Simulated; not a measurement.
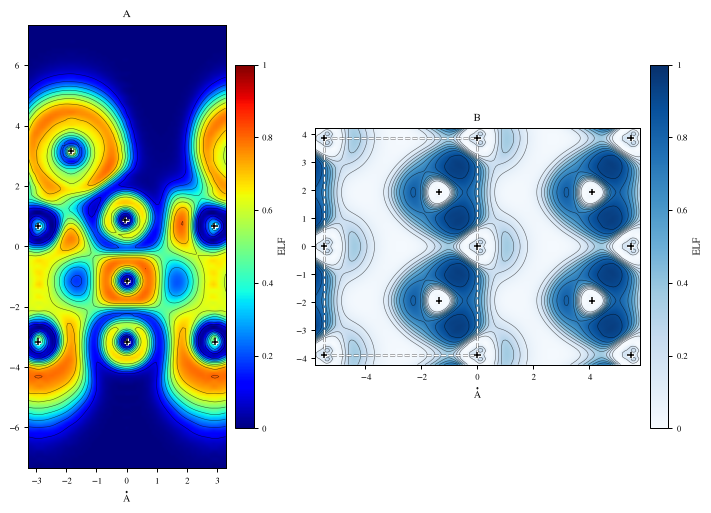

The electron localisation function of 2 systems, each on a plane through atoms (crosses mark nuclei in the plane).

Level of theory: DFT PBEsol, scalar-relativistic, plane waves, PAW.

System 1: AlP, the (101) plane of the conventional cell. Space group F-43m.

```yaml
crystal:
  lattice:
    - [5.47035, 0.00000, 0.00000]
    - [0.00000, 0.00000, 5.47035]
    - [0.00000, -5.47035, 0.00000]
  atoms:
    - { symbol: Al, position: [0.50000, 0.50000, 0.00000] }
    - { symbol: Al, position: [0.00000, 0.50000, 0.50000] }
    - { symbol: Al, position: [0.00000, 0.00000, 0.00000] }
    - { symbol: Al, position: [0.50000, 0.00000, 0.50000] }
    - { symbol: P, position: [0.75000, 0.75000, 0.25000] }
    - { symbol: P, position: [0.25000, 0.75000, 0.75000] }
    - { symbol: P, position: [0.25000, 0.25000, 0.25000] }
    - { symbol: P, position: [0.75000, 0.25000, 0.75000] }
```

System 2: Ti4Al2CI (slab), the (110) plane of the calculation cell, a cut from vacuum to vacuum. Relaxed with some atoms or directions held in place (force components of up to 0.5 eV/Å remain); computed without spin polarisation.

```
CELL_PARAMETERS angstrom
4.14084 0.00000 0.00000
0.00000 4.14084 0.00000
0.00000 0.00000 23.14084
ATOMIC_POSITIONS crystal
Ti 0.50000 0.50000 0.36732
Al 0.00000 0.00000 0.36732
Ti 0.50010 0.99731 0.45411
Ti 0.00269 0.49990 0.45411
C 0.50388 0.49612 0.45430
Ti 0.49276 0.50724 0.54194
Al 0.99694 0.00306 0.53235
I 0.18528 0.81472 0.63987
```

Q: Match each panel to its system.

A: Panel A is system 2, Ti4Al2CI: the plane holds Ti, Al, C and I. Ti–C (2.01 Å): the ELF peaks at about 0.75 in the valence shell of C, 0.6 Å from its nucleus, and is about 0.25 at the midpoint. Panel B is system 1, AlP: the plane holds Al and P. Al–P (2.37 Å): the ELF peaks at about 0.95 between the atoms; a covalent bond.

Wall times: PBEsol cell relaxation (2 atoms), 11 s on one thread of Arm Neoverse N1; PBEsol relaxation (8 atoms), 2.8 min on one thread of Intel Xeon Platinum 8375C (Ice Lake). Launch command of the longer: `dft run input.yaml --threads 1 --pin off --max-ram 2560MiB --backend cpu --events-out ev --progress --plain --runs-dir out`. This isn't a like-for-like benchmark. The hosts were shared with other jobs. The program was a development build.
